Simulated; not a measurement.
# Band-structure calculation, with input and output: HfS$_{3}$

- system: HfS$_{3}$ (P2₁/m, 8 atoms in the cell)
- method: DFT, r2SCAN, plane waves, PAW, no spin polarisation

The structure derives from a Materials Project entry. The geometry comes from this level: r2scan-rvv10. Figures and captions count atoms from 1; the log counts them from 0 in places.

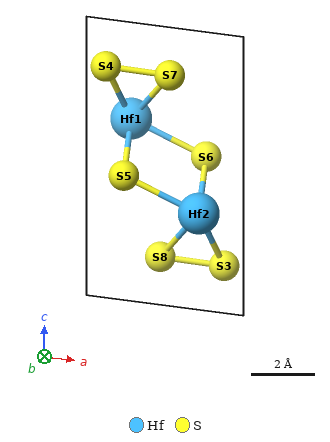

*The structure (ball-and-stick view of the cell of the calculation, along the b axis; atoms are numbered from 1 in the order of the input).*

Near neighbours in the crystal (not all of them lie inside the picture): Hf has 8 S at 2.58 to 2.71 Å; S has 2 Hf at 2.59 to 2.60 Å and 1 S at 2.08 Å; S has 4 Hf at 2.58 to 2.71 Å.

**Results in brief**

| quantity | value |
| --- | --- |
| outcome | converged |
| space group (tolerance 0.01 Å) | P2₁/m (11) |
| electrons treated | 88 |
| free energy | −36911.9722 eV |
| Fermi energy | 8.922 eV |
| gap on the k-point mesh | 1.46 eV |
| pressure | 1.00 GPa |
| largest force (length of the vector) | 0.064 eV/Å |
| hardware | 4 threads of Arm Neoverse V1, 24 GiB of memory available, shared host |
| wall time | 26 s (CPU time 1.7 min) |
| peak memory | 1.1 GiB |

**Remarks**

Spin–orbit coupling is left out, which matters for Hf.

**The input**
```yaml
crystal:
  lattice:
    - [5.1035873622, 0.0, 0.0101813935]
    - [0.0, 3.5972071691, 0.0]
    - [-1.1803783867, 0.0, 8.9067318594]
  atoms:
    - { symbol: Hf, position: [0.2850505194, 0.75, 0.654731948] }
    - { symbol: Hf, position: [0.7149494806, 0.25, 0.345268052] }
    - { symbol: S, position: [0.8767473744, 0.75, 0.1699147618] }
    - { symbol: S, position: [0.1232526256, 0.25, 0.8300852382] }
    - { symbol: S, position: [0.2376784845, 0.25, 0.4466781039] }
    - { symbol: S, position: [0.7623215155, 0.75, 0.5533218961] }
    - { symbol: S, position: [0.5301971982, 0.25, 0.827640709] }
    - { symbol: S, position: [0.4698028018, 0.75, 0.172359291] }
kpoints:
  mp_grid: { grid: [6, 8, 4] }
  band_path:
    path:
      - [0.0, 0.0, 0.0]
      - [0.0, 0.5, 0.0]
      - [0.0, 0.5, 0.5]
      - [0.0, 0.0, 0.5]
      - [-0.5, 0.0, 0.5]
      - [-0.5, 0.5, 0.5]
      - [-0.5, 0.5, 0.0]
      - [-0.5, 0.0, 0.0]
      - [0.205729, 0.0, -0.049479]
      - [0.0, 0.0, 0.25]
    npoints: 1
hamiltonian:
  xc: r2scan
scf:
  occupations: { method: fixed }
  n_extra_bands: 6
output:
  forces: true
  stress: true
  eigenvalues: true
  write_density: true
  write_potential: true
  elf: true
  volumetric_format: npy
```

Launch command:
```bash
dft run input.yaml --threads 4 --pin off --max-ram 5529MiB --backend cpu --events-out ev --progress --plain --runs-dir out
```

**The program's output**
```
scf.n_extra_bands = 6 over 44 filled bands (N_el = 88.0): the run solves 50 bands
Engine: dft, aarch64-unknown-linux-gnu
Pseudopotentials: kind: paw
Pseudopotential: Hf, paw, valence charge 26, recommended cutoff 500 eV (meta_gga), Hf.paw
Pseudopotential: S, paw, valence charge 6, recommended cutoff 500 eV (meta_gga), S.paw
Functional definition: r2SCAN
  parameter k0 = 0.174
  parameter k1 = 0.065
  parameter a1 = 4.9479
  exchange = r2scan_x(k0 = k0, k1 = k1, a1 = a1)
  correlation = r2scan_c
Crystal: 8 atoms, lattice volume = 163.559 Å³
Basis set: ecut = 500 eV, 4169 PW (Γ), exchange–correlation on 160×108×288 points (64 copies of the dense FFT grid, shifted against one another)
Bands: 50, of which v1, the nominal top of the filled ones, is band 44 counted from 1 (43 counted from 0)
Symmetry: 4 space group operations
Space group: P21/m (ITA 11), of the structure as read, at distance tolerance 5.5e-5 Å
k-points: 70 of 192
Non-local potential: Hf, projectors of the file, l = 0: 3, l = 1: 2, l = 2: 2, l = 3: 3
Non-local potential: S, projectors of the file, l = 0: 2, l = 1: 2, l = 2: 2
PAW form: soft (Blöchl's): semilocal exchange-correlation on the pseudo side does not see the compensation charge
PAW frozen core: Hf, regenerated for the run's functional (the file was generated under x = pbe(κ = 0.804, μ = 0.2195149727645171), c = pbe(β = 0.06672455060314922))
PAW frozen core: S, regenerated for the run's functional (the file was generated under x = pbe(κ = 0.804, μ = 0.2195149727645171), c = pbe(β = 0.06672455060314922))
PAW one-centre angular grid: Hf, 974 points (default); XC on 160 Gauss nodes
PAW one-centre angular grid: S, 302 points (default); XC on 160 Gauss nodes
Initial density: superposition of atomic densities (neutral atoms: chi_scale 0, normalization atom), corrected by the library's trained network
Initial wavefunctions: pseudopotential atomic-orbital guess
Functional: x = r2scan, c = r2scan; τ floored in thin density (d = 2e-4 eV/Å³)
SCF iter   1: F=—  HF=-36911.860747 eV  |F-HF|=—  |Δ(HF+E_count)|=         —  Δρ=7.05e-3  dr2=6.04e-2  dr2_τ=1.62e-1  ethr=1.77e-3  ⟨swp⟩=5.0  Hψ=12398  notcnv=0  defer=254
preconditioner: auto → Resta (q_TF=auto, 2.461 Å⁻¹)  ε∞=5.4  [insulator: Δε(μ)=1.416 eV  Ē_g=11.721 eV  n_scr=40 (ndim 8)  ℏωp=24.6 eV  f_vac=0.041  ε∞_Penn≈5.4]
SCF iter   2: F=—  HF=-36911.972361 eV  |F-HF|=—  |Δ(HF+E_count)|=   1.12e-1  Δρ=4.28e-3  dr2=3.24e-2  dr2_τ=2.27e-3  ethr=6.86e-5  ⟨swp⟩=2.4  Hψ=7396  notcnv=0  defer=278
SCF iter   3: F=—  HF=-36911.969729 eV  |F-HF|=—  |Δ(HF+E_count)|=   2.63e-3  Δρ=2.61e-3  dr2=8.04e-3  dr2_τ=6.64e-4  ethr=3.68e-5  ⟨swp⟩=2.5  Hψ=5807  notcnv=0  defer=280
SCF iter   4: F=—  HF=-36911.971811 eV  |F-HF|=—  |Δ(HF+E_count)|=   2.08e-3  Δρ=1.13e-3  dr2=1.79e-3  dr2_τ=7.67e-5  ethr=9.13e-6  ⟨swp⟩=3.0  Hψ=6453  notcnv=0  defer=280
SCF iter   5: F=—  HF=-36911.972124 eV  |F-HF|=—  |Δ(HF+E_count)|=   3.14e-4  Δρ=2.27e-4  dr2=7.51e-5  dr2_τ=3.41e-6  ethr=2.03e-6  ⟨swp⟩=2.0  Hψ=4631  notcnv=0  defer=280
SCF iter   6: F=—  HF=-36911.972234 eV  |F-HF|=—  |Δ(HF+E_count)|=   1.09e-4  Δρ=3.47e-5  dr2=2.99e-6  dr2_τ=1.26e-7  ethr=8.53e-8  ⟨swp⟩=2.9  Hψ=6436  notcnv=0  defer=158
SCF iter   7: F=—  HF=-36911.972234 eV  |F-HF|=—  |Δ(HF+E_count)|=   3.87e-7  Δρ=9.47e-6  dr2=2.22e-7  dr2_τ=2.62e-8  ethr=3.40e-9  ⟨swp⟩=2.0  Hψ=5865  notcnv=0  defer=174
SCF iter   8: F=-36911.972234 eV  HF=-36911.972234 eV  |F-HF|=4.55e-9  |Δ(HF+E_count)|=   4.25e-8  Δρ=2.01e-6  dr2=8.79e-9  dr2_τ=1.24e-9  ethr=1.14e-10  ⟨swp⟩=15.4  Hψ=28606  notcnv=0
SCF 1 converged in 8 iterations: F = -36911.972234 eV  dr2 = 8.79e-9
  greatest PAW one-centre occupation: 0.998 electrons in one spin orbital (limit 2), on the Hf atom at site 1 (counted from 0), in its partial waves of l = 3
NSCF: frozen V_eff on 10 k-points
SCF converged after 8 iterations
Free energy (F): -36911.972234 eV
Harris-Foulkes:  -36911.972234 eV  (|F-HF|=4.55e-9)
Internal energy: -36911.972234 eV  (E = F + TS)
E sigma→0 (E₀):  -36911.972234 eV
Fermi energy:    8.922154 eV
--- Per-component energies (eV) ---
  E_band       = -423.180995
  E_kinetic    = 1485.126440
  E_local      = -17569.719546  (includes V_loc(G=0)·N_el)
  E_nonlocal   = -2326.553097
  E_hartree    = 8133.574788
  E_xc         = -1117.901215
  E_vxc        = -1154.039278  (∫ρ·V_xc dr)
  E_paw        = -17557.933374  (= ΣΔE_a)
  E_vpaw       = 2819.807058  (= ΣTr[D̂ρ^β])
  E_aug_tail   = 0.000004  (compensation charges beyond the density's cutoff)
  E_vtau       = 55.043484  (kinetic-family band-sum trace: ∫τ·v_τ [+ j·A + Jᵃ·Aᵃ] dr)
  E_ewald      = -7958.550677
  E_core_change = -0.015557  (= ΣΔE_core)
  E_smearing   = -0.000000  (= −TS)
  E_closure    = 0.000000  (closes the sum)
  Σ components = -36911.972234   (vs F -36911.972234, Δ=0.00e0)
--- Forces (eV/Å), atoms counted from 1 ---
  atom   1  Hf    -0.00025780     0.00000000     0.01259302
  atom   2  Hf     0.00025780    -0.00000000    -0.01259302
  atom   3  S     -0.06052496     0.00000000     0.01735073
  atom   4  S      0.06052496    -0.00000000    -0.01735073
  atom   5  S     -0.00055676     0.00000000     0.01413975
  atom   6  S      0.00055676    -0.00000000    -0.01413975
  atom   7  S     -0.06141680     0.00000000    -0.01642404
  atom   8  S      0.06141680     0.00000000     0.01642404
  max |Σ_I F_I| component: 6.94e-18 eV/Å
--- Stress (GPa, compression-positive) ---
        0.908134       0.000000       0.005020
        0.000000       1.022732       0.000000
        0.005020       0.000000       1.077958
  P = ⅓ Tr σ = 1.0029 GPa (10.029 kbar)
--- Band table (eV; the first three rows and the last of 70) ---
  k-point 0: bands = ["-54.5187", "-54.5179", "-22.6178", "-22.5887", "-22.4984", "-22.4909", "-22.4443", "-22.4249", "-6.9163", "-6.5887", "-4.3664", "-3.2484", "-2.9773", "-2.9753", "-2.9658", "-2.9538", "-2.9455", "-2.9422", "-2.9365", "-2.9362", "-2.9341", "-2.9302", "-2.9228", "-2.9041", "-2.9025", "-2.6648", "-1.5456", "-1.5167", "2.8825", "3.2413", "3.9794", "4.2284", "4.3535", "5.2506", "5.4353", "6.4025", "6.7566", "7.8350", "8.3019", "8.4524", "8.5179", "8.6480", "8.7788", "8.8970", "10.4206", "11.1150", "13.0643", "13.0672", "13.5636", "13.7340"]
  k-point 1: bands = ["-54.5187", "-54.5179", "-22.6177", "-22.5887", "-22.4984", "-22.4909", "-22.4443", "-22.4249", "-6.8769", "-6.6387", "-4.3510", "-3.2486", "-2.9773", "-2.9753", "-2.9670", "-2.9507", "-2.9456", "-2.9420", "-2.9365", "-2.9362", "-2.9341", "-2.9302", "-2.9227", "-2.9041", "-2.9025", "-2.6652", "-1.5472", "-1.5150", "2.9280", "3.2537", "3.5125", "4.2384", "4.8665", "5.2584", "5.4180", "6.4642", "6.7848", "7.6324", "8.2051", "8.5240", "8.5452", "8.6408", "8.7472", "8.8681", "10.3946", "11.1460", "13.0544", "13.0787", "13.5762", "13.6681"]
  k-point 2: bands = ["-54.5187", "-54.5179", "-22.6177", "-22.5888", "-22.4984", "-22.4909", "-22.4443", "-22.4249", "-6.8048", "-6.7212", "-4.3357", "-3.2487", "-2.9773", "-2.9753", "-2.9678", "-2.9479", "-2.9458", "-2.9417", "-2.9363", "-2.9363", "-2.9341", "-2.9302", "-2.9224", "-2.9041", "-2.9025", "-2.6656", "-1.5486", "-1.5134", "3.0903", "3.1304", "3.2752", "4.2387", "5.1845", "5.2679", "5.3993", "6.6104", "6.8133", "7.3136", "8.1888", "8.5325", "8.5740", "8.6291", "8.7174", "8.8482", "10.3810", "11.1631", "13.0448", "13.0901", "13.6079", "13.6218"]
  k-point 69: bands = ["-54.5142", "-54.5142", "-22.6604", "-22.6604", "-22.5690", "-22.5690", "-22.4221", "-22.4221", "-6.1649", "-6.1649", "-3.3790", "-3.3790", "-3.0090", "-3.0090", "-2.9715", "-2.9715", "-2.9553", "-2.9553", "-2.9346", "-2.9346", "-2.9235", "-2.9235", "-2.9107", "-2.9107", "-2.7971", "-2.7971", "-2.1105", "-2.1105", "3.2626", "3.2626", "4.8650", "4.8650", "5.4433", "5.4433", "5.5951", "5.5951", "5.9941", "5.9941", "6.9126", "6.9126", "7.3200", "7.3200", "7.8251", "7.8251", "10.9817", "10.9817", "12.9211", "12.9211", "13.3315", "13.3315"]
```

**File rho_z.tsv**
```
# z_ang	rho[e/angstrom^3]
# format = dft-planar-average/11
# lattice	5.103587362	0.000000000	0.010181394
# lattice	0.000000000	3.597207169	0.000000000
# lattice	-1.180378387	0.000000000	8.906731859
# sites	8
# site	72	0.681948788	2.697905377	5.834424112
# site	72	3.241260188	0.899301792	3.082489141
# site	16	4.273993107	2.697905377	1.522311732
# site	16	-0.350784132	0.899301792	7.394601521
# site	16	0.685763730	0.899301792	3.980861997
# site	16	3.237445245	2.697905377	4.936051256
# site	16	1.728978515	0.899301792	7.376972017
# site	16	2.194230460	2.697905377	1.539941236
0.000000	4.474347e-2
0.124786	4.830842e-2
0.249572	5.940849e-2
0.374359	7.921018e-2
0.499145	1.094107e-1
0.623931	1.515220e-1
0.748717	2.049335e-1
0.873503	2.645637e-1
0.998290	3.206908e-1
1.123076	3.627200e-1
1.247862	3.855663e-1
1.372648	3.934335e-1
1.497435	3.966172e-1
1.622221	4.031961e-1
1.747007	4.125495e-1
1.871793	4.165118e-1
1.996579	4.079404e-1
2.121366	3.904765e-1
2.246152	3.827496e-1
2.370938	4.149942e-1
2.495724	5.191458e-1
2.620510	7.128913e-1
2.745297	9.812109e-1
2.870083	1.267357e0
2.994869	1.486993e0
3.119655	1.565540e0
3.244441	1.477328e0
3.369228	1.258761e0
3.494014	9.859994e-1
3.618800	7.344160e-1
3.743586	5.484772e-1
3.868373	4.370393e-1
3.993159	3.868799e-1
4.117945	3.777784e-1
4.242731	3.899088e-1
4.367517	4.058656e-1
4.492304	4.128069e-1
4.617090	4.058656e-1
4.741876	3.899088e-1
4.866662	3.777784e-1
4.991448	3.868799e-1
5.116235	4.370393e-1
5.241021	5.484772e-1
5.365807	7.344160e-1
5.490593	9.859994e-1
5.615379	1.258761e0
5.740166	1.477328e0
5.864952	1.565540e0
5.989738	1.486993e0
6.114524	1.267357e0
6.239311	9.812109e-1
6.364097	7.128913e-1
6.488883	5.191458e-1
6.613669	4.149942e-1
6.738455	3.827496e-1
6.863242	3.904765e-1
6.988028	4.079404e-1
7.112814	4.165118e-1
7.237600	4.125495e-1
7.362386	4.031961e-1
7.487173	3.966172e-1
7.611959	3.934335e-1
7.736745	3.855663e-1
7.861531	3.627200e-1
7.986317	3.206908e-1
8.111104	2.645637e-1
8.235890	2.049335e-1
8.360676	1.515220e-1
8.485462	1.094107e-1
8.610249	7.921018e-2
8.735035	5.940849e-2
8.859821	4.830842e-2
```

**File v_z.tsv**
```
# z_ang	v_es[eV]	v_tot[eV]
# format = dft-planar-average/11
# xc	r2scan
# density_cutoff_ev	2000
# datasets	Hf=:simpson_from_first_knot:soft:shift=0	S=:simpson_from_first_knot:soft:shift=0
# lattice	5.103587362	0.000000000	0.010181394
# lattice	0.000000000	3.597207169	0.000000000
# lattice	-1.180378387	0.000000000	8.906731859
# sites	8
# site	72	0.681948788	2.697905377	5.834424112
# site	72	3.241260188	0.899301792	3.082489141
# site	16	4.273993107	2.697905377	1.522311732
# site	16	-0.350784132	0.899301792	7.394601521
# site	16	0.685763730	0.899301792	3.980861997
# site	16	3.237445245	2.697905377	4.936051256
# site	16	1.728978515	0.899301792	7.376972017
# site	16	2.194230460	2.697905377	1.539941236
0.000000	1.447521e1	9.441737e0
0.124786	1.441276e1	9.112303e0
0.249572	1.421406e1	8.334444e0
0.374359	1.384933e1	7.339224e0
0.499145	1.326256e1	6.052098e0
0.623931	1.235073e1	4.342834e0
0.748717	1.091511e1	2.096527e0
0.873503	8.925679e0	-6.552982e-1
0.998290	6.722341e0	-3.603307e0
1.123076	4.801056e0	-6.154183e0
1.247862	3.437854e0	-8.017197e0
1.372648	2.591897e0	-9.310150e0
1.497435	2.115001e0	-1.004136e1
1.622221	1.922352e0	-1.030400e1
1.747007	2.011369e0	-1.008362e1
1.871793	2.462199e0	-9.386262e0
1.996579	3.366558e0	-8.251929e0
2.121366	4.611393e0	-6.717698e0
2.246152	5.742612e0	-5.358511e0
2.370938	6.301238e0	-4.630656e0
2.495724	6.207638e0	-4.632630e0
2.620510	5.759433e0	-5.132839e0
2.745297	5.254501e0	-5.788615e0
2.870083	4.789081e0	-6.481168e0
2.994869	4.369470e0	-7.118205e0
3.119655	3.938946e0	-7.807630e0
3.244441	3.412510e0	-8.517151e0
3.369228	2.827922e0	-9.135648e0
3.494014	2.417019e0	-9.555842e0
3.618800	2.427766e0	-9.494581e0
3.743586	2.896696e0	-8.998842e0
3.868373	3.602132e0	-8.274195e0
3.993159	4.256615e0	-7.582670e0
4.117945	4.613696e0	-7.300033e0
4.242731	4.588479e0	-7.400554e0
4.367517	4.353996e0	-7.684147e0
4.492304	4.220074e0	-7.862371e0
4.617090	4.353996e0	-7.684147e0
4.741876	4.588479e0	-7.400554e0
4.866662	4.613696e0	-7.300033e0
4.991448	4.256615e0	-7.582670e0
5.116235	3.602132e0	-8.274195e0
5.241021	2.896696e0	-8.998842e0
5.365807	2.427766e0	-9.494581e0
5.490593	2.417019e0	-9.555842e0
5.615379	2.827922e0	-9.135648e0
5.740166	3.412510e0	-8.517151e0
5.864952	3.938946e0	-7.807630e0
5.989738	4.369470e0	-7.118205e0
6.114524	4.789081e0	-6.481168e0
6.239311	5.254501e0	-5.788615e0
6.364097	5.759433e0	-5.132839e0
6.488883	6.207638e0	-4.632630e0
6.613669	6.301238e0	-4.630656e0
6.738455	5.742612e0	-5.358511e0
6.863242	4.611393e0	-6.717698e0
6.988028	3.366558e0	-8.251929e0
7.112814	2.462199e0	-9.386262e0
7.237600	2.011369e0	-1.008362e1
7.362386	1.922352e0	-1.030400e1
7.487173	2.115001e0	-1.004136e1
7.611959	2.591897e0	-9.310150e0
7.736745	3.437854e0	-8.017197e0
7.861531	4.801056e0	-6.154183e0
7.986317	6.722341e0	-3.603307e0
8.111104	8.925679e0	-6.552982e-1
8.235890	1.091511e1	2.096527e0
8.360676	1.235073e1	4.342834e0
8.485462	1.326256e1	6.052098e0
8.610249	1.384933e1	7.339224e0
8.735035	1.421406e1	8.334444e0
8.859821	1.441276e1	9.112303e0
```

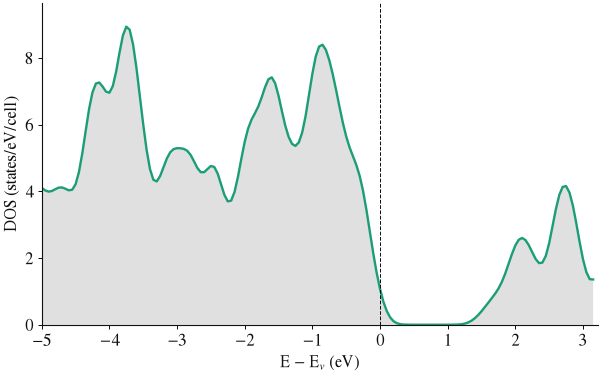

*Density of states (the curve is built from the levels of the k mesh with Gaussians 0.3 eV wide, which also blur the band edges), with energies from the valence-band top.*

There is a gap of 1.46 eV on the k-point mesh. Small ripples come from the finite k-point mesh.

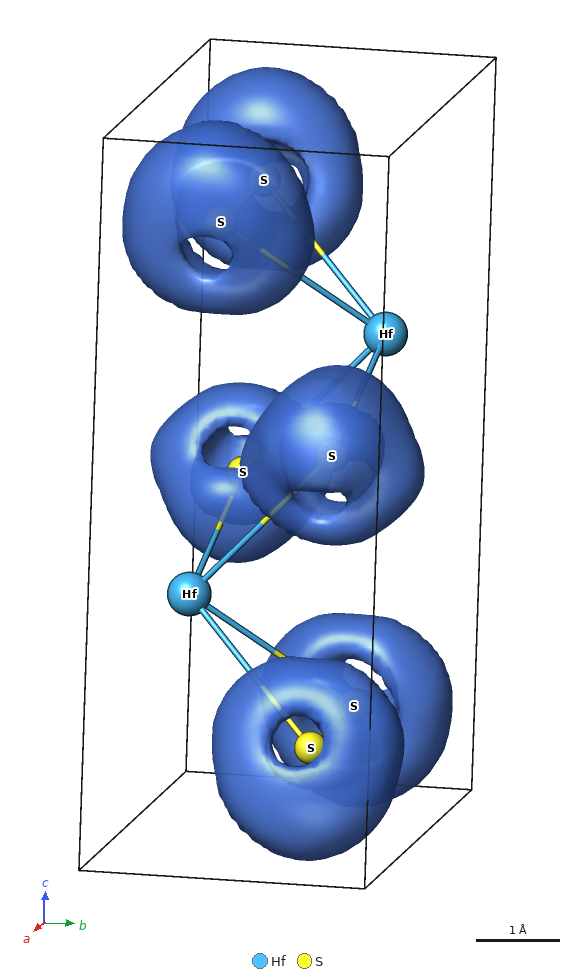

*Isosurface of the ELF at 0.8 (blue), seen slightly off an axis. Core shells and regions of very low density are left out. Sticks mark near contacts. The outline is the cell set on symmetry axes.*

Profiles from the grid: S–S (2.08 Å): the ELF peaks at about 0.75 between the atoms, as expected for localised, shared-pair bonding. Hf–S (2.58 Å): the ELF is about 0.45 at the midpoint. The fields are those of the smooth PAW valence density.

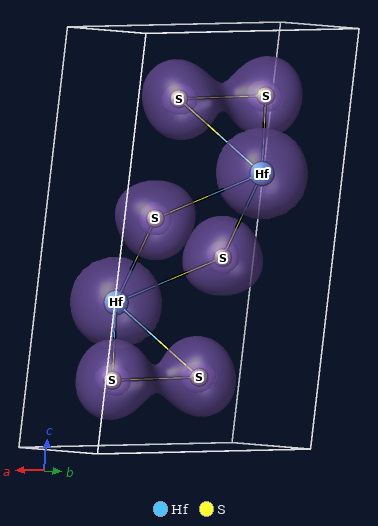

*Isosurface of the valence charge density (pseudo) at 0.8 e/Å³ (purple), seen at an oblique angle. Sticks mark near contacts. The outline is the cell set on symmetry axes.*

At this value the density breaks into separate islands; it holds about 65 % of the electrons treated as valence (semicore included). It is pinched off along the Hf–S (2.58 Å) and Hf–S (2.71 Å) contacts. On the grid the lowest density along these lines, outside the cores, is 0.93 e/Å³ (S–S, 2.08 Å), 0.43 e/Å³ (Hf–S, 2.58 Å) and 0.32 e/Å³ (Hf–S, 2.71 Å).
